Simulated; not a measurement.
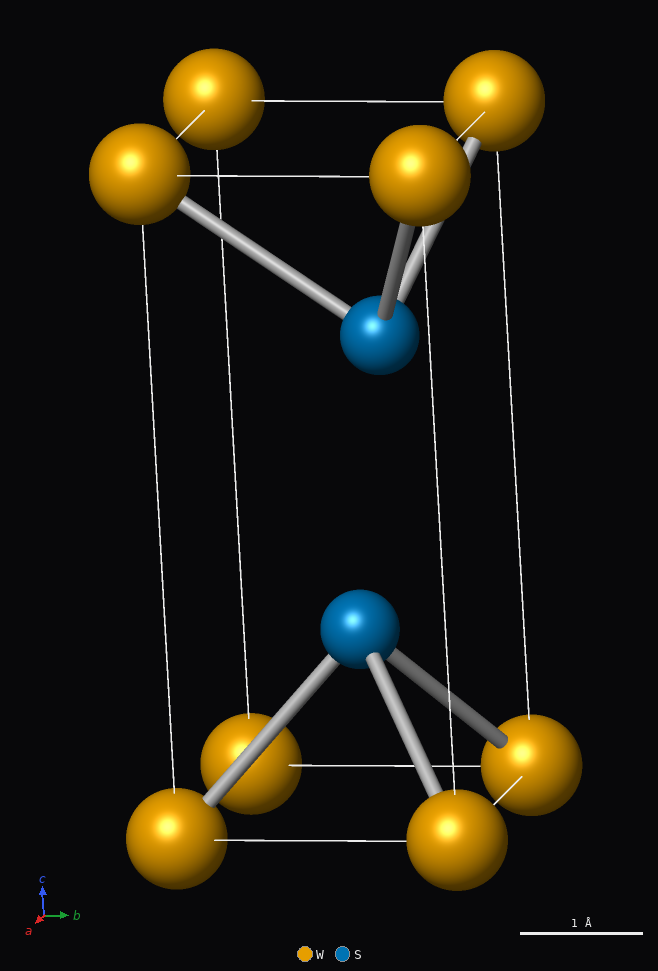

The image is a ball-and-stick drawing of a crystal, viewed slightly off an axis. One cell (the run's own, in a reduced setting) is framed, with atoms on its boundary repeated.

```xyz
3
Lattice="-1.5602 2.7023 0.0000 -3.1204 0.0000 0.0000 -1.5602 0.9008 5.8414" Properties=species:S:1:pos:R:3 pbc="T T T"
W    -4.6806    2.7023    0.0112
S    -4.6806    2.7023    4.2849
S    -3.1204    1.8016    1.5809
```

Theory: DFT PBEsol+D3(BJ), scalar-relativistic, plane waves, PAW. Numerical settings: cutoff 420 eV, k-points about 0.20 Å⁻¹ apart, Gaussian smearing of 0.02 eV, no spin polarisation.

> Give the Bader charge of each element.

W +1.31 e; S -0.65 e.

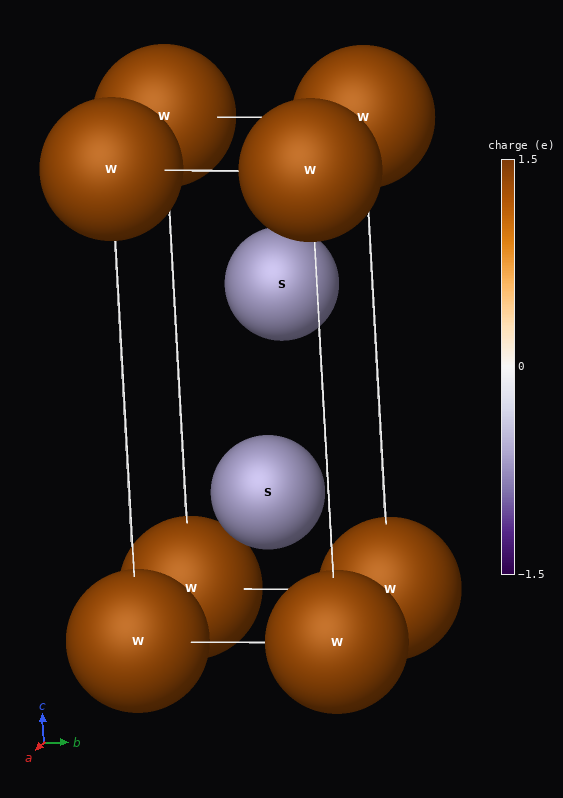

The atoms coloured by those charges.

Provenance: a structure as deposited in the Crystallography Open Database. Earlier steps of the study may have refined or changed the cell and positions. It was run through an electronic-structure code as a DFT input.

The PBEsol+D3(BJ) single point behind this (3 atoms in its input) took 92 s on one thread of Arm Neoverse V2, with a peak memory of 0.56 GiB. The host was shared with other jobs. The program was a development build.
